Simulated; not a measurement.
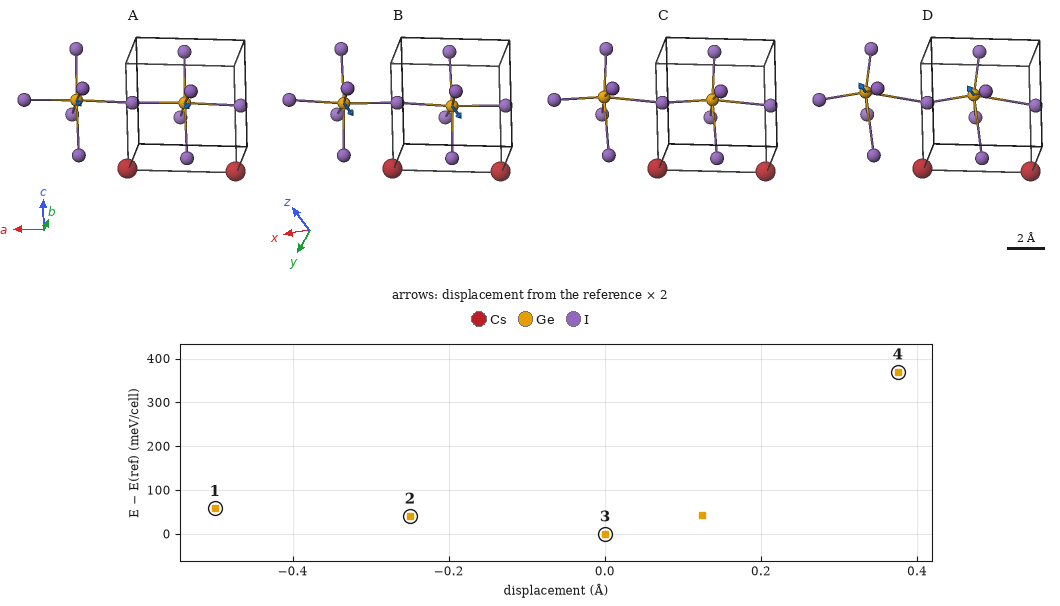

Solid CsGeI3 (R3m): the whole Ge sublattice is shifted rigidly, along Cartesian [0 0 1], all else fixed. The frames are shuffled; the numbered points of the plot belong to them. Style: ball-and-stick. Shown: the cell of the calculation, repeated 2 × 1 × 1 with one cell outlined, from a free direction. Blue arrows: displacements from the reference.

Theory: DFT PBEsol, scalar-relativistic, plane waves, PAW. (plane-wave cutoff 420 eV; k-point mesh 6 × 6 × 6; occupations gaussian; smearing width 0.05 eV; no spin polarisation). Energies (free energies at the smearing named) are counted from the cell as listed in its source, which wasn't relaxed.

**Match the frames to the points.**

Point 1 is frame B (the displacement −0.50 Å, 58 meV/cell); 2 is frame A (the displacement −0.25 Å, 41 meV/cell); 3 is frame C (the displacement 0.00 Å, 0 meV/cell); 4 is frame D (the displacement 0.375 Å, 370 meV/cell). Of the computed points the lowest is at the displacement 0.00 Å, 0 meV/cell. The end points stand at 58 meV/cell (−0.50 Å) and 370 meV/cell (0.375 Å). At the highest point the shortest interatomic distance is 2.58 Å, against 2.75 Å in the reference. The distortion keeps the space group R3m.

Cost: 5 of the runs behind this (PBEsol single point; inputs of 5 atoms) needed 28 to 32 s of wall time each (median 30 s), on one thread (processor not recorded). The program was a development build.
